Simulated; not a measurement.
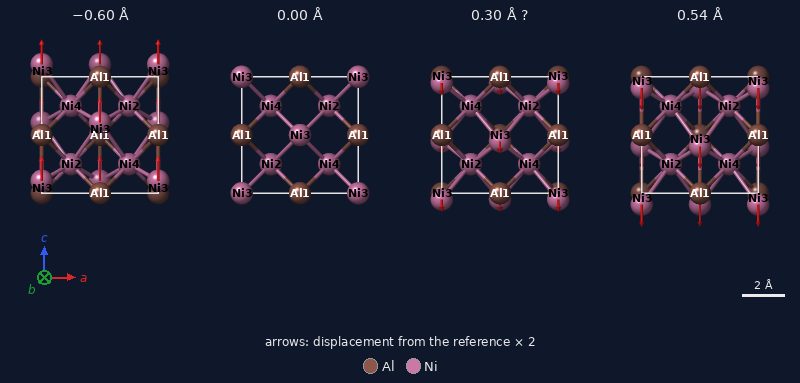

A crystal of AlNi3 (Fm-3m): Ni3 (one in each cell of 4 atoms) is moved towards the nearest copy of atom 1 (Al) at 2.798 Å, all else fixed. A ball-and-stick model of the conventional cell (4 times the calculation's cell), seen along the b axis. Red arrows: displacements from the reference. Lengths and directions refer to the drawn axes.

The calculation used DFT PBEsol, scalar-relativistic, plane waves, PAW. Set-up: plane-wave cutoff 420 eV; k-point mesh 14 × 14 × 14; occupations gaussian; smearing width 0.15 eV; no spin polarisation. Energies (free energies at the smearing named) are counted from the relaxed crystal.

```
displacement (Å)  energy change (meV/cell)
           −0.60                      1801
           −0.36                       622
           −0.12                        66
            0.00                         0
            0.18                       150
            0.24                       270
            0.30                         ?
            0.42                       856
            0.48                      1130
            0.54                      1445
```

Estimate the missing energy from the other rows, and compare with the calculation.

Answer. A straight line between the two neighbours gives 465 meV/cell. A cubic through the four nearest rows (0.18, 0.24, 0.42, 0.48) gives, with Lagrange weights, (−0.3000)(150) + (1.0000)(270) + (0.5000)(856) + (−0.2000)(1130) = 427 meV/cell. The calculation gives 427 meV/cell, so the cubic is right to the digits shown and the straight line 38 meV/cell too high, as the curve bends upwards here.

The whole profile:

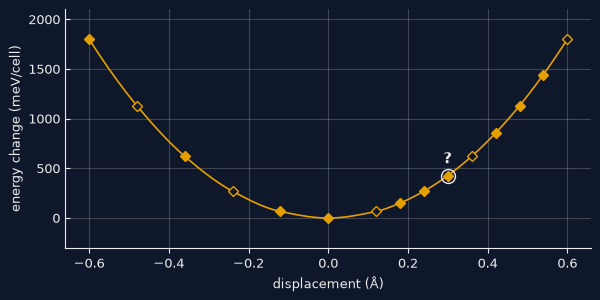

Run times: 10 of the runs behind this (PBEsol single point; inputs of 4 atoms) needed 5 to 16 s of wall time each (median 15 s), on one thread of Intel Xeon 6975P-C (Granite Rapids). Launch command: `dft run input.yaml --threads 1 --pin off --max-ram 2560MiB --backend cpu --events-out ev --progress --plain --runs-dir out`. The hosts were shared with other jobs. The program was a development build.
